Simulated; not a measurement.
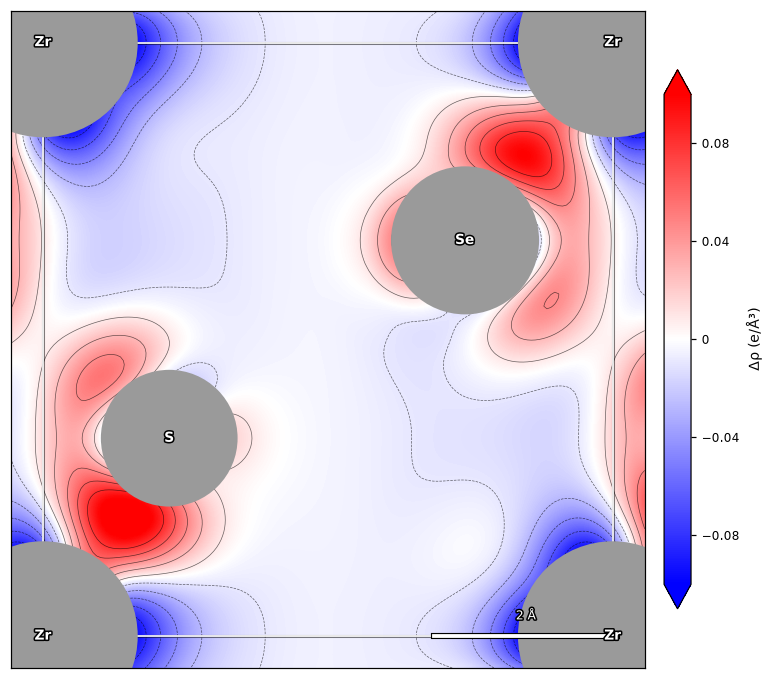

ZrSeS. Density of the crystal less the sum of free-atom densities: a map on the (110) plane of the conventional cell, with grey discs over the atomic cores. Cores are masked to 1.0 Å (Zr), 0.8 Å (Se) and 0.7 Å (S).

Space group P3m1; the calculation finds a residual pressure of about −2 GPa at this fixed cell. The cell comes from a database of computed structures, not from a measurement.

These are results of DFT PBEsol, scalar-relativistic, plane waves, PAW, not measurements.

Core electrons are frozen (PAW), so the fields are smoothed inside the atomic spheres.

What does the deformation density say about the bonding?

S–Zr (2.57 Å): Δρ is +0.09 e/Å³ at the midpoint.
Se–Zr (2.70 Å): Δρ is +0.09 e/Å³ at the midpoint, with a peak of 0.1 e/Å³ 1.1 Å from Se: bond charge of a polar bond.
Over the whole cell, outside the masked cores, the largest gain, 0.12 e/Å³, lies 1.0 Å from a sulfur nucleus and 1.6 Å from a zirconium one, and the largest loss lies at the edge of the masked core of Zr.
The rearranged charge, half the integral of |Δρ|, is about 0.23 e an atom.
Bader charges: Zr +1.96, Se −0.92 and S −1.05 e.

Cost of the run: 65 s on 1 thread of Arm Neoverse N1 (shared host), peak memory 0.42 GiB.
